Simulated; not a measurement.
**Ti9O: geometry relaxation (part 2 of 2)**

Ti9O (slab, 10 atoms in the cell); DFT PBE, scalar-relativistic, plane waves, PAW, PAW set soft_1, no spin polarisation; cutoff 420 eV, 7×6×1 k-mesh, Gaussian smearing of 0.1 eV. The structure derives from a Materials Project entry. The input holds or restrains some coordinates.

Geometry of the input (Å; fractional positions):
```
4.5793  0.0000  0.0000
-2.2897  4.8732  0.0000
0.0000  0.0000  20.8008
Ti 0.5260  0.0519  0.1923
Ti 0.8311  0.6623  0.2108
Ti 0.1363  0.2727  0.2292
Ti 0.3571  0.7142  0.3031
Ti 0.6641  0.3281  0.3194
Ti 0.9697  0.9393  0.3378
Ti 0.1905  0.3816  0.4115
Ti 0.5011  0.0026  0.4255
Ti 0.8026  0.6055  0.4471
O  1.3026  0.6055  0.4827
```

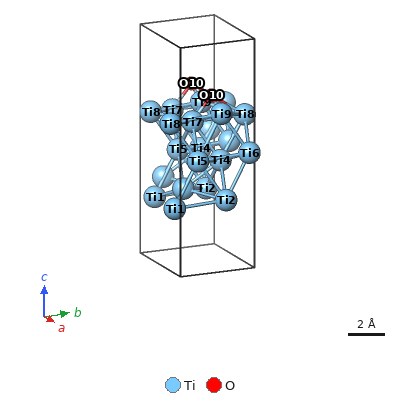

Figure 1. The geometry at step 2 of the log (ball-and-stick view of the 2 × 1 repeat of the cell, with the vacuum cut short, seen slightly off an axis; atoms are numbered from 1 in the order of the input).

What the program printed, continued
```
SCF iter   1: F=—  HF=-23061.477279 eV  |F-HF|=—  |Δ(HF+E_count)|=         —  Δρ=9.74e-4  dr2=6.57e-3  ethr=5.45e-5  p=0.041 e·Å  D=1.58e-2 V/Å  ΔV_dip=-0.33 eV  dr2_dipole=1.05e-5  V_vac-E_F(+/−)=3.68/4.01 eV  ⟨swp⟩=2.0  Hψ=2609  notcnv=0  defer=25
efield: sawtooth ramp at fractional position 0.8175 (handed on by an earlier solve), width 0.0400; the density the first Hamiltonian is built on has a dipole p = 0.041 e·Å; the dipole correction subtracts the counter field D = 1.58e-2 V/Å, which shifts the + side's vacuum level by -0.33 eV against the − side's; the planar-averaged density in the ramp window peaks in size at 1.5e-6 e/Å³
preconditioner: auto → LDOS  [metal: Δε(μ)=0.002 eV  Ē_g=2.724 eV  σ=0.100 eV  W_gap=0.01  n_scr=80 (ndim 8)  ℏωp=10.9 eV  f_vac=0.575  D(μ)=16.03/eV (n_scr^D=118)  β→1.0]
SCF iter   2: F=—  HF=-23061.476268 eV  |F-HF|=—  |Δ(HF+E_count)|=   1.01e-3  Δρ=5.02e-4  dr2=2.39e-3  ethr=5.76e-6  p=0.049 e·Å  D=1.89e-2 V/Å  ΔV_dip=-0.39 eV  dr2_dipole=4.45e-4  V_vac-E_F(+/−)=3.62/4.01 eV  ⟨swp⟩=2.2  Hψ=2244  notcnv=0  defer=31
SCF iter   3: F=—  HF=-23061.475980 eV  |F-HF|=—  |Δ(HF+E_count)|=   2.89e-4  Δρ=1.72e-4  dr2=5.62e-4  ethr=2.09e-6  p=0.047 e·Å  D=1.84e-2 V/Å  ΔV_dip=-0.38 eV  dr2_dipole=1.29e-4  V_vac-E_F(+/−)=3.63/4.01 eV  ⟨swp⟩=2.0  Hψ=2177  notcnv=0  defer=31
SCF iter   4: F=—  HF=-23061.475969 eV  |F-HF|=—  |Δ(HF+E_count)|=   1.11e-5  Δρ=6.30e-5  dr2=6.96e-5  ethr=4.93e-7  p=0.048 e·Å  D=1.86e-2 V/Å  ΔV_dip=-0.39 eV  dr2_dipole=1.81e-5  V_vac-E_F(+/−)=3.62/4.01 eV  ⟨swp⟩=2.0  Hψ=2042  notcnv=0  defer=31
SCF iter   5: F=—  HF=-23061.475970 eV  |F-HF|=—  |Δ(HF+E_count)|=   1.80e-6  Δρ=3.64e-5  dr2=1.56e-5  ethr=6.11e-8  p=0.048 e·Å  D=1.86e-2 V/Å  ΔV_dip=-0.39 eV  dr2_dipole=2.62e-6  V_vac-E_F(+/−)=3.62/4.01 eV  ⟨swp⟩=2.1  Hψ=1947  notcnv=0  defer=31
SCF iter   6: F=-23061.475971 eV  HF=-23061.475971 eV  |F-HF|=2.42e-8  |Δ(HF+E_count)|=   3.78e-7  Δρ=6.52e-6  dr2=3.86e-7  ethr=1.11e-8  p=0.048 e·Å  D=1.87e-2 V/Å  ΔV_dip=-0.39 eV  dr2_dipole=7.85e-8  V_vac-E_F(+/−)=3.62/4.01 eV  ⟨swp⟩=23.2  Hψ=14875  notcnv=0
SCF 3 converged in 6 iterations: F = -23061.475971 eV  dr2 = 3.86e-7
relax step   3: F+E_penalty+E_count = -23061.47597083 eV  Δ(F+E_penalty+E_count) = -6.055e-3 eV  max|allowed force component| = 2.080e-2 eV/Å  Δτ_max = 0.0277 Å  (6 SCF iters, dr2 threshold 1.26e-5 eV, accepted)
iter 1 solved again at ethr=3.34e-10 eV; its pass at ethr=3.10e-3 eV (dr2=3.81e-7 eV) is discarded
SCF iter   1: F=—  HF=-23061.476019 eV  |F-HF|=—  |Δ(HF+E_count)|=         —  Δρ=6.54e-6  dr2=3.81e-7  ethr=3.34e-10  p=0.048 e·Å  D=1.87e-2 V/Å  ΔV_dip=-0.39 eV  dr2_dipole=7.83e-8  V_vac-E_F(+/−)=3.62/4.01 eV  ⟨swp⟩=1.0  Hψ=3696  notcnv=0
efield: sawtooth ramp at fractional position 0.8175 (handed on by an earlier solve), width 0.0400; the density the first Hamiltonian is built on has a dipole p = 0.048 e·Å; the dipole correction subtracts the counter field D = 1.87e-2 V/Å, which shifts the + side's vacuum level by -0.39 eV against the − side's; the planar-averaged density in the ramp window peaks in size at 1.6e-6 e/Å³
preconditioner: auto → LDOS  [metal: Δε(μ)=0.003 eV  Ē_g=2.726 eV  σ=0.100 eV  W_gap=0.01  n_scr=80 (ndim 8)  ℏωp=10.9 eV  f_vac=0.575  D(μ)=16.05/eV (n_scr^D=118)  β→1.0]
SCF iter   2: F=—  HF=-23061.475971 eV  |F-HF|=—  |Δ(HF+E_count)|=   4.75e-5  Δρ=4.57e-6  dr2=2.43e-7  ethr=3.34e-10  p=0.048 e·Å  D=1.87e-2 V/Å  ΔV_dip=-0.39 eV  dr2_dipole=3.15e-8  V_vac-E_F(+/−)=3.62/4.01 eV  ⟨swp⟩=2.5  Hψ=2693  notcnv=0
SCF iter   3: F=-23061.475971 eV  HF=-23061.475971 eV  |F-HF|=1.42e-8  |Δ(HF+E_count)|=   7.10e-9  Δρ=1.91e-6  dr2=3.82e-8  ethr=8.77e-11  p=0.048 e·Å  D=1.87e-2 V/Å  ΔV_dip=-0.39 eV  dr2_dipole=5.06e-9  V_vac-E_F(+/−)=3.62/4.01 eV  ⟨swp⟩=9.8  Hψ=10014  notcnv=0
SCF 4 converged in 3 iterations: F = -23061.475971 eV  dr2 = 3.82e-8
relax step   4: F+E_penalty+E_count = -23061.47597117 eV  Δ(F+E_penalty+E_count) = -3.389e-7 eV  max|allowed force component| = 2.060e-2 eV/Å  Δτ_max = 0.0000 Å  (3 SCF iters, accepted)
WARN: The output density's exchange-correlation potential varies sharply where the density is thin. Do not read a vacuum level from v_tot or v_xc, or from such a field of the output density. On a cell that repeats whose density bears no net charge and no dipole along the vacuum's axis use v_es (v_loc + v_h of the components); under efield.dipole_correction with no amplitude use v_es + v_field, which holds any external_charges[].barrier, or the levels of the report's work_function block, which leave it out; under a non-zero efield.amplitude the vacuum is tilted and has no level; on a cell that repeats and bears such a dipole with no correction it is tilted too, and efield.dipole_correction with no amplitude gives each side of its ramp a level where efield: is served; in a cell that repeats whose density bears a net charge (total_charge, or a fill off its count) it is curved and has none; of a slab under crystal.periodic whose density bears no net charge use v_es, which has a level on each side, short of where the two are joined; of another it falls or rises all the way out and has none; of a slab beside external_charges read slab_vacuum_level instead, which it has where they leave it neutral. The grid or the basis barely resolves most such structure, and the values can differ between equally converged runs; as a rule a tighter scf.convergence.dr2_threshold does not remove it. Where the density itself ripples (under the LDA too) a higher basis.ecutwfc lessens it. The files hold the spikes' plane waves up to the density's cutoff. Files: v_tot_of_output_density and the like, and their columns of v_z.tsv (output.write_potential); v_xc_of_output_density and the like, and their columns of v_comp_z.tsv (output.write_potential_components). Measured: with its Gaussian average of σ = 0.25 Å subtracted twice, the exchange-correlation potential is over 0.1 eV at 35 of the grid points where the equally averaged density (valence and model cores) is under 1e-3 e/Å³, and 0.207 eV at the most among them, at an averaged density of 4.3e-8 e/Å³. The input density's (outcome.potential() and, of a run that writes arrays, v_tot and v_xc) is over 0.1 eV, so measured, at 13 points of its own thin density, 0.113 eV at the most. See output.write_potential in the manual, Limitations
SCF converged after 3 iterations
Free energy (F): -23061.475971 eV
Harris-Foulkes:  -23061.475971 eV  (|F-HF|=1.42e-8)
Internal energy: -23061.395733 eV  (E = F + TS)
E sigma→0 (E₀):  -23061.435852 eV
Entropy (-TS):   -0.080238 eV (-8.024 meV/atom)
Fermi energy:    2.226330 eV
Dipole field:    D = 0.018595 V/Å  (p = 0.047702 e·Å, saw-weighted, corrected)
Work function:   Φ+ = 3.6223 eV   Φ− = 4.0091 eV
Levels:          The Fermi level and band energies are counted from a zero that moves with the ramp; work functions are not
--- Per-component energies (eV) ---
  E_band       = -2670.468669
  E_kinetic    = 2694.080092
  E_local      = -89617.281695  (includes V_loc(G=0)·N_el)
  E_nonlocal   = 600.534432
  E_hartree    = 43327.457146
  E_xc         = -1111.862683
  E_vxc        = -1393.375583  (∫ρ·V_xc dr)
  E_paw        = -9543.216540  (= ΣΔE_a)
  E_vpaw       = -1609.755359  (= ΣTr[D̂ρ^β])
  E_aug_tail   = 0.000036  (compensation charges beyond the density's cutoff)
  E_efield     = 0.000444  (sawtooth field / dipole correction)
  E_vefield    = 0.417589  (∫n·V_field dr)
  E_ewald      = 30588.893035
  E_smearing   = -0.080238  (= −TS)
  E_closure    = -0.000000  (closes the sum)
  Σ components = -23061.475971   (vs F -23061.475971, Δ=0.00e0)
--- Forces (eV/Å), atoms counted from 1 ---
  atom   1  Ti    -0.00282316    -0.01385531     0.03315255
  atom   2  Ti    -0.00010947    -0.30010449     0.44544673
  atom   3  Ti     0.00147910     0.22377550    -0.06633090
  atom   4  Ti     0.00236697     0.15544250    -0.46338490
  atom   5  Ti     0.00040309     0.13198894    -0.15190183
  atom   6  Ti    -0.00213147    -0.32752852     0.05943797
  atom   7  Ti     0.00719774    -1.97659105    -0.91053564
  atom   8  Ti    -0.00062720    -0.54307119     0.37384931
  atom   9  Ti    -0.00484142     0.45153948     0.65979427
  atom  10  O     -0.00091444     2.19842853     0.02059965
  max |Σ_I F_I| component: 1.27e-4 eV/Å
--- Band table (eV; the first three rows and the last of 22) ---
  k-point 0: bands = ["-54.9216", "-54.7234", "-54.7055", "-54.6025", "-54.5180", "-54.4400", "-54.3512", "-54.2648", "-54.2223", "-31.4009", "-31.3862", "-31.2739", "-31.1072", "-31.0970", "-31.0701", "-31.0557", "-31.0218", "-31.0181", "-30.9969", "-30.9886", "-30.8963", "-30.8442", "-30.8224", "-30.7958", "-30.7555", "-30.7387", "-30.6926", "-30.6537", "-30.5897", "-30.5374", "-30.5264", "-30.4600", "-30.4171", "-30.3355", "-30.3249", "-30.2714", "-16.7408", "-3.3098", "-2.9984", "-2.8878", "-2.5723", "-1.4296", "-0.2675", "0.2595", "0.5866", "0.6662", "0.9130", "1.0214", "1.0930", "1.1385", "1.2007", "1.3434", "1.4369", "1.6288", "2.1026", "2.1524", "2.3152", "2.4600", "2.5578", "2.6053", "2.6631", "2.7171", "2.8630", "3.0947", "3.1283", "3.2511", "3.3712", "3.4280", "3.4886"]
  k-point 1: bands = ["-54.9207", "-54.7235", "-54.7039", "-54.6038", "-54.5180", "-54.4386", "-54.3527", "-54.2708", "-54.2172", "-31.4076", "-31.3860", "-31.2633", "-31.1129", "-31.0875", "-31.0800", "-31.0590", "-31.0290", "-31.0178", "-30.9802", "-30.9556", "-30.8939", "-30.8556", "-30.8262", "-30.8044", "-30.7604", "-30.7207", "-30.6974", "-30.6600", "-30.5857", "-30.5395", "-30.5223", "-30.4707", "-30.4207", "-30.3378", "-30.3290", "-30.2762", "-16.7394", "-3.2017", "-3.0040", "-2.8570", "-2.5249", "-1.2562", "-0.1297", "0.0582", "0.4992", "0.5534", "0.7571", "0.9351", "1.0216", "1.0830", "1.1227", "1.3410", "1.4537", "1.5147", "2.0412", "2.1130", "2.2711", "2.3997", "2.4989", "2.6377", "2.7093", "2.8092", "2.8906", "3.1263", "3.1666", "3.2824", "3.3631", "3.4375", "3.5467"]
  k-point 2: bands = ["-54.9190", "-54.7239", "-54.7005", "-54.6066", "-54.5181", "-54.4357", "-54.3561", "-54.2803", "-54.2095", "-31.4204", "-31.3854", "-31.2429", "-31.1146", "-31.1084", "-31.0785", "-31.0350", "-31.0215", "-31.0184", "-30.9445", "-30.9154", "-30.8986", "-30.8682", "-30.8667", "-30.8053", "-30.7565", "-30.7262", "-30.6920", "-30.6581", "-30.5742", "-30.5432", "-30.5154", "-30.5003", "-30.4288", "-30.3426", "-30.3343", "-30.2863", "-16.7365", "-3.0920", "-3.0151", "-2.7372", "-2.2172", "-0.7882", "-0.5938", "0.1289", "0.3484", "0.3692", "0.4757", "0.6754", "0.9181", "1.0023", "1.0859", "1.1211", "1.4144", "1.6128", "1.9342", "1.9755", "2.1706", "2.2376", "2.3610", "2.6801", "2.7755", "2.8068", "2.9848", "3.1958", "3.2645", "3.3300", "3.4048", "3.5490", "3.6628"]
  k-point 21: bands = ["-54.9103", "-54.7228", "-54.6989", "-54.5977", "-54.5256", "-54.4356", "-54.3371", "-54.2735", "-54.2496", "-31.5044", "-31.3938", "-31.1679", "-31.1485", "-31.0985", "-31.0851", "-31.0568", "-31.0245", "-31.0207", "-31.0016", "-30.8915", "-30.8805", "-30.8515", "-30.8072", "-30.7783", "-30.7605", "-30.7061", "-30.6466", "-30.6211", "-30.5989", "-30.5600", "-30.5091", "-30.4854", "-30.4359", "-30.4245", "-30.3652", "-30.2607", "-16.6702", "-3.6730", "-3.0252", "-2.6583", "-1.6696", "-0.3879", "-0.2309", "-0.0434", "0.0735", "0.5172", "0.7225", "0.9569", "1.0776", "1.2375", "1.4825", "1.5749", "1.6641", "1.6934", "1.7961", "2.0684", "2.2277", "2.2902", "2.3718", "2.5173", "2.5913", "2.6763", "2.8333", "2.9102", "2.9940", "3.1655", "3.2102", "3.3785", "3.4632"]
--- Relaxed structure (4 steps of the walk, 4 accepted, 0 SCFs on fresh bases) ---
  F+E_penalty+E_count = -23061.47597117 eV   max|allowed force component| = 2.060e-2 eV/Å
  atoms:
    - { symbol: Ti, position: [0.5259511638, 0.0519023277, 0.1923002696] }
    - { symbol: Ti, position: [0.8311413966, 0.6622827932, 0.21076655159999996] }
    - { symbol: Ti, position: [0.1363316294, 0.2726632588, 0.22923283359999996] }
    - { symbol: Ti, position: [0.3570925604, 0.7141851209, 0.30309796139999995] }
    - { symbol: Ti, position: [0.6640848036, 0.3281368293, 0.3193552712] }
    - { symbol: Ti, position: [0.9697449198999999, 0.9393324566, 0.33782693229999994] }
    - { symbol: Ti, position: [0.1905287717, 0.3816414157, 0.4115069867999999] }
    - { symbol: Ti, position: [0.5011079537, 0.0025593275, 0.42546084809999996] }
    - { symbol: Ti, position: [0.8026484483, 0.6055378328, 0.447136725] }
    - { symbol: O, position: [1.3026484483, 0.6055378328, 0.4796989273282513] }
```

Trajectory as extended XYZ (Å, eV, eV/Å), 4 frames, from step=1 to step=4
```
10
Lattice="4.5793 0.0000 0.0000 -2.2897 4.8732 0.0000 0.0000 0.0000 20.8008" Properties=species:S:1:pos:R:3:forces:R:3 step=1 energy=-23061.44446
Ti    2.2897    0.2529    4.0000   -0.0027  -0.0120   0.0410
Ti    2.2897    3.2274    4.3841   -0.0002  -0.3038   0.4474
Ti    0.0000    1.3287    4.7682    0.0012   0.2224  -0.0691
Ti    0.0000    3.4804    6.3047    0.0020   0.1334  -0.4347
Ti    2.2897    1.5991    6.6428    0.0006   0.1153  -0.1460
Ti    2.2900    4.5775    7.0271   -0.0021  -0.3051   0.0822
Ti   -0.0013    1.8598    8.5597    0.0071  -1.3886  -0.1937
Ti    2.2889    0.0125    8.8499   -0.0006  -0.5636   0.4584
Ti    2.2891    2.9509    9.3008   -0.0046   0.4253   0.8111
O     4.5788    2.9509   10.0408   -0.0008   1.6772  -0.9965
10
Lattice="4.5793 0.0000 0.0000 -2.2897 4.8732 0.0000 0.0000 0.0000 20.8008" Properties=species:S:1:pos:R:3:forces:R:3 step=2 energy=-23061.46992
Ti    2.2897    0.2529    4.0000   -0.0028  -0.0136   0.0361
Ti    2.2897    3.2274    4.3841   -0.0002  -0.3013   0.4462
Ti    0.0000    1.3287    4.7682    0.0014   0.2231  -0.0680
Ti    0.0000    3.4804    6.3047    0.0022   0.1464  -0.4492
Ti    2.2897    1.5991    6.6428    0.0005   0.1244  -0.1487
Ti    2.2900    4.5775    7.0271   -0.0021  -0.3184   0.0710
Ti   -0.0013    1.8598    8.5597    0.0072  -1.6966  -0.5721
Ti    2.2889    0.0125    8.8499   -0.0006  -0.5537   0.4117
Ti    2.2891    2.9509    9.3008   -0.0048   0.4394   0.7263
O     4.5788    2.9509   10.0058   -0.0009   1.9503  -0.4496
10
Lattice="4.5793 0.0000 0.0000 -2.2897 4.8732 0.0000 0.0000 0.0000 20.8008" Properties=species:S:1:pos:R:3:forces:R:3 step=3 energy=-23061.47597
Ti    2.2897    0.2529    4.0000   -0.0028  -0.0138   0.0331
Ti    2.2897    3.2274    4.3841   -0.0001  -0.3001   0.4454
Ti    0.0000    1.3287    4.7682    0.0015   0.2238  -0.0663
Ti    0.0000    3.4804    6.3047    0.0024   0.1554  -0.4634
Ti    2.2897    1.5991    6.6428    0.0004   0.1320  -0.1519
Ti    2.2900    4.5775    7.0271   -0.0021  -0.3276   0.0595
Ti   -0.0013    1.8598    8.5597    0.0072  -1.9766  -0.9105
Ti    2.2889    0.0125    8.8499   -0.0006  -0.5430   0.3739
Ti    2.2891    2.9509    9.3008   -0.0048   0.4515   0.6598
O     4.5788    2.9509    9.9781   -0.0009   2.1984   0.0208
10
Lattice="4.5793 0.0000 0.0000 -2.2897 4.8732 0.0000 0.0000 0.0000 20.8008" Properties=species:S:1:pos:R:3:forces:R:3 step=4 energy=-23061.47597
Ti    2.2897    0.2529    4.0000   -0.0028  -0.0139   0.0332
Ti    2.2897    3.2274    4.3841   -0.0001  -0.3001   0.4454
Ti    0.0000    1.3287    4.7682    0.0015   0.2238  -0.0663
Ti    0.0000    3.4804    6.3047    0.0024   0.1554  -0.4634
Ti    2.2897    1.5991    6.6428    0.0004   0.1320  -0.1519
Ti    2.2900    4.5775    7.0271   -0.0021  -0.3275   0.0594
Ti   -0.0013    1.8598    8.5597    0.0072  -1.9766  -0.9105
Ti    2.2889    0.0125    8.8499   -0.0006  -0.5431   0.3738
Ti    2.2891    2.9509    9.3008   -0.0048   0.4515   0.6598
O     4.5788    2.9509    9.9781   -0.0009   2.1984   0.0206
```

Key numbers

| quantity | value |
| --- | --- |
| outcome | converged under the restraints of the input |
| electrons treated | 114 |
| free energy | −23061.4760 eV |
| work function, top face | 3.62 eV |
| work function, bottom face | 4.01 eV |
| Fermi energy | 2.226 eV |
| gap on the k-point mesh | none (metallic) |
| final volume | 464.19 Å³ |
| work function (upper face) | 3.62 eV |
| largest force (length of the vector) at the end, held atoms and coordinates included | 2.199 eV/Å |
| hardware | 4 threads of Intel Xeon (Sapphire Rapids), 32 GiB of memory available, shared host |
| wall time | 59 s (CPU time 3.9 min) |
| peak memory | 1.4 GiB |

Remarks

Warnings of the run: the exchange-correlation potential is rough where the density is thin.
